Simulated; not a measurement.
System: Li3TaO4.

The calculation's input:

```
crystal:
  lattice:
    - [0.0, -4.0845288569, 0.0]
    - [-4.0845288569, 0.0, 0.0]
    - [0.0, 0.0, -8.5059185915]
  atoms:
    - { symbol: Li, position: [0.5, 0.5, 1.0] }
    - { symbol: Li, position: [1.0, 1.0, 0.5] }
    - { symbol: Li, position: [0.5, 0.0, 0.25] }
    - { symbol: Li, position: [1.0, 0.5, 0.75] }
    - { symbol: Li, position: [0.0, 0.5, 0.25] }
    - { symbol: Li, position: [0.5, 1.0, 0.75] }
    - { symbol: Ta, position: [0.5, 0.5, 0.5] }
    - { symbol: Ta, position: [0.0, 1.0, 1.0] }
    - { symbol: O, position: [0.5, 0.0, 0.5] }
    - { symbol: O, position: [0.0, 0.5, 0.0] }
    - { symbol: O, position: [0.0, 0.0, 0.2257406713] }
    - { symbol: O, position: [0.5, 0.5, 0.7257406713] }
    - { symbol: O, position: [0.0, 0.5, 0.5] }
    - { symbol: O, position: [0.5, 0.0, 0.0] }
    - { symbol: O, position: [0.0, 0.0, 0.7742593287] }
    - { symbol: O, position: [0.5, 0.5, 0.2742593287] }
basis:
  ecutwfc: 420
kpoints:
  mp_grid: { grid: [6, 6, 4] }
hamiltonian:
  xc: pbesol
scf:
  occupations: { method: gaussian, width: 0.05 }
output:
  forces: true
  stress: true
  eigenvalues: true
  write_density: true
  write_potential: true
  elf: true
  volumetric_format: npy
```

Command:

```sh
dft run input.yaml --threads 2 --pin off --max-ram 5120MiB --backend cpu --events-out ev --progress --plain --runs-dir out
```

Below, planes, directions and counts refer to the conventional cell (a = 4.08 Å, b = 4.08 Å, c = 8.51 Å, α = 90.00°, β = 90.00°, γ = 90.00°).

Space group I4/mmm; a cell that goes back to a database of computed crystals (as listed there, or changed since), not necessarily the ambient phase.

Computed with an electronic-structure code, DFT PBEsol, scalar-relativistic, plane waves, PAW.

**What can the converged valence pseudo-density and electron localisation function tell about the bonding?**

Ta–O (1.92 Å): ρ is about 1.1 e/Å³ halfway; the ELF peaks at about 0.80 in the valence shell of O, 0.6 Å from its nucleus, and drops to about 0.25 between the two atoms (no shared electron pair shows on this line).
Li–O (2.04 Å): ρ is about 0.3 e/Å³ halfway; the ELF peaks at about 0.80 in the valence shell of O, 0.7 Å from its nucleus, and falls to about 0 next to Li: a largely ionic contact.
Ta–O (2.04 Å): ρ is about 0.76 e/Å³ halfway; the ELF peaks at about 0.80 in the valence shell of O, 0.6 Å from its nucleus, and drops to about 0.20 between the two atoms: no shared electron pair shows on this line.
Li–O (2.13 Å): ρ at the midpoint is about 0.25 e/Å³; the ELF peaks at about 0.85 in the valence shell of O, 0.8 Å from its nucleus, and falls to about 0 next to Li: an ionic contact with no shared pair.

**Metal or insulator at this level of theory?**

It is gapped, with a Kohn–Sham gap of 1.6 eV at the computed k-points (the band edges may lie off the mesh, which would make the gap smaller).

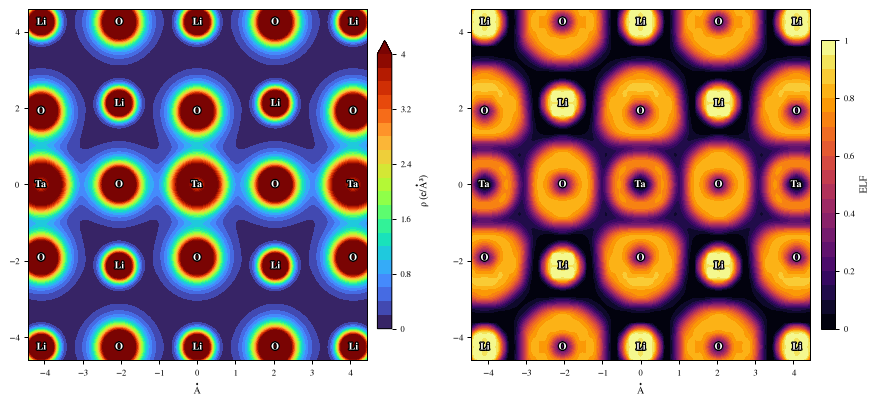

Computed valence pseudo-density and electron localisation function on the (100) plane of the conventional cell, in this order. 

The PBEsol single point behind this (16 atoms in its input) took 9.8 s of wall time on 2 threads of virtual AMD Turin (Zen 5), with a peak memory of 0.6 GiB. The host was shared, and the program was a development build.
